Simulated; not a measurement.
System: MgO, space group Fm-3m (No. 225).

The given structure:
```
Mg O
1.0
     0.00000    2.12680    2.12680
     2.12680    0.00000    2.12680
     2.12680    2.12680    0.00000
Mg O
1 1
Direct
  0.00000 0.00000 0.00000
  0.50000 0.50000 0.50000
```

Method: elements put in turn on all sites of one element of the given relaxed cell, each crystal relaxed again keeping its symmetry; energy over elements is per atom, over the elements' standard states; plane waves with PAW datasets, Γ-centred k mesh; energies extrapolated to zero smearing. Level: PBE.

| setting | value |
| --- | --- |
| wave cutoff | 420 eV |

Crystals with magnetic elements were run with spin.

Predict the formation energies of the crystals made by putting other elements on the sites of Mg. The cases: Mn; Co; Sn; Ba.

The lowest is Ba, at −2.52 eV/atom; the next, Mn, is 1.35 eV/atom higher. In rising order: Ba (−2.52), Mn (−1.17), Sn (−0.81), Co (−0.49), in eV/atom. The volume per atom, in Å³, is 11.0 for Mn, 9.6 for Co, 16.8 for Sn and 21.6 for Ba.

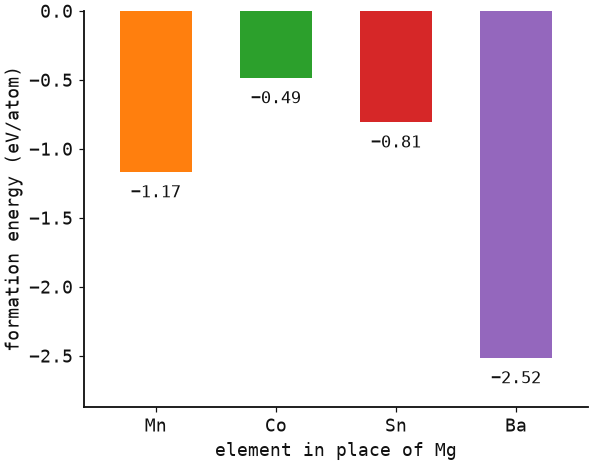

Keep in mind: a crossing between the sampled k points may be missed; another magnetic order may lie lower.

Timing: 5 timed runs behind this (PBE cell relaxation; inputs of 2 atoms) needed 2.6 s to 1.9 min of wall time each (median 13 s), on 1 to 4 threads of Arm Neoverse V1 or Intel Xeon at 2.5 GHz (Skylake/Cascade Lake). The hosts were shared, so the times are rough. The program was a development build.
